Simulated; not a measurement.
System: AlNi, space group P4/mmm (No. 123).

Starting cell:
```xyz
10
Lattice="-2.0213 2.0213 2.8694 -2.0213 -2.0213 0.0000 6.0640 -6.0640 5.7388" Properties=species:S:1:pos:R:3 pbc="T T T"
Al   -0.6064   -3.4363    2.2955
Al   -0.6064   -3.4363    5.1649
Al    1.4149   -5.4576    5.1649
Al    3.4363   -7.4790    5.1649
Al   -2.6277   -1.4149    2.2955
Ni   -0.6064   -1.4149    0.8608
Ni   -0.6064   -1.4149    3.7302
Ni    1.4149   -3.4363    3.7302
Ni    1.4149   -3.4363    6.5996
Ni    3.4363   -5.4576    6.5996
```

Method: rigid opening of a crystal across a plane by lengthening cell vector c along the normal, one cut a cell, unrelaxed, by plane-wave density functional theory with PAW datasets, free energies less that of the undisturbed cell; scalar-relativistic. Level: PBEsol, no spin polarisation.

```json
{"setting": "wave cutoff", "value": "420 eV"}
{"setting": "k mesh", "value": "15×20×6"}
{"setting": "occupations", "value": "Gaussian"}
{"setting": "smearing width", "value": "0.15 eV"}
{"setting": "k shift", "value": "(0, 0, 0) (mesh steps)"}
{"setting": "start", "value": "relaxed"}
{"setting": "height of the cut", "value": "0 (fraction of cell vector c)"}
```

Describe the result: the separation energy against opening. The opening takes the values 0.0, 0.5, 1.0, 3.0 Å.

The separation energy rises from 0.0 mJ/m² at opening 0.0 Å to 3729.4 mJ/m² at 3.0 Å.

```json
{"opening (Å)": "0.0", "separation energy (mJ/m²)": "0.0"}
{"opening (Å)": "0.5", "separation energy (mJ/m²)": "919.4"}
{"opening (Å)": "1.0", "separation energy (mJ/m²)": "2167.2"}
{"opening (Å)": "3.0", "separation energy (mJ/m²)": "3729.4"}
```

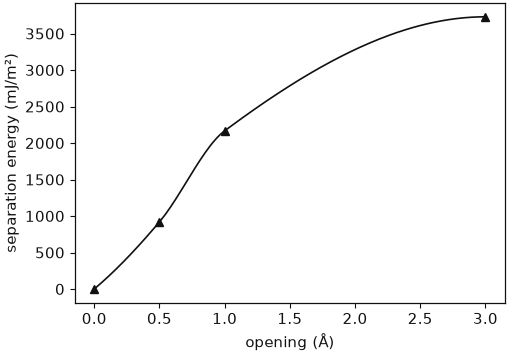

Note: no spin polarisation, a magnetic state may lie lower.

Cost: 4 of the runs behind this (PBEsol single point; inputs of 10 atoms) took 1.9 to 4.2 min of wall time each, on 2 threads of Intel Xeon Platinum 8488C (Sapphire Rapids). Launch command: `dft run input.yaml --threads 2 --pin off --max-ram 5120MiB --backend cpu --events-out ev --progress --plain --runs-dir out`. The hosts were shared with other jobs. The program was a development build.
